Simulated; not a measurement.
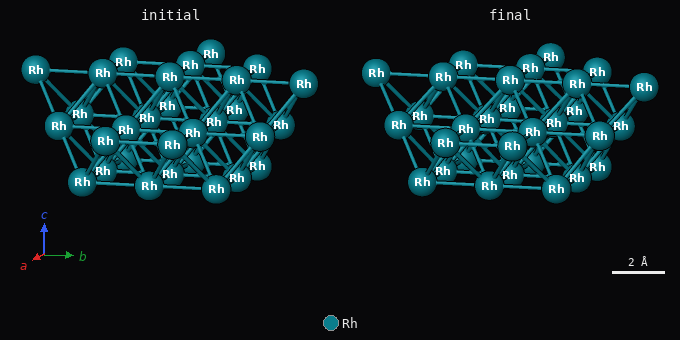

The structure of a slab of composition Rh (cut from the Fm-3m phase) before (left) and after (right) a constrained relaxation, at one scale.

A ball-and-stick model of the atoms within 5.8 Å of the atom that moves most (axes of the 1 × 3 repeat of the cell, outlined in the plane, without the vacuum), seen slightly off an axis.

Case: stripe over 3 of 6 cells, two steps. 12 atoms are held fixed.

Level of theory: DFT PBE, scalar-relativistic, plane waves, PAW. (plane-wave cutoff 420 eV; k-point mesh 2 × 12 × 1; occupations gaussian; smearing width 0.1 eV; no spin polarisation; dipole correction; atoms relaxed in a fixed cell; force threshold 0.02 eV/Å; at most 45 steps)

Q: Describe what moved and what it gained.

A: The energy falls by 0.233 eV per cell of the calculation in 3 accepted moves (4 points after the start). The largest force component left free by the constraints goes from 0.91 to 0.015 eV/Å. 1 step only repeated the SCF at the same geometry. The largest moves, 0.15 Å, are those of Rh atoms. The cell doesn't change. Among the contacts that change: Rh–Rh 2.708 → 2.614 Å, Rh–Rh 2.708 → 2.657 Å, Rh–Rh 2.708 → 2.758 Å, Rh–Rh 2.708 → 2.689 Å.

A run of the PBE relaxation behind this (27 atoms in its input) took 17 min of wall time on 4 threads of Intel Xeon at 2.5 GHz (Skylake/Cascade Lake), with a peak memory of 5.4 GiB. Launch command: `dft run input.yaml --threads 4 --pin off --max-ram 11264MiB --backend cpu --events-out ev --progress --plain --runs-dir out`. The host was shared, so the time is rough. The program was a development build.
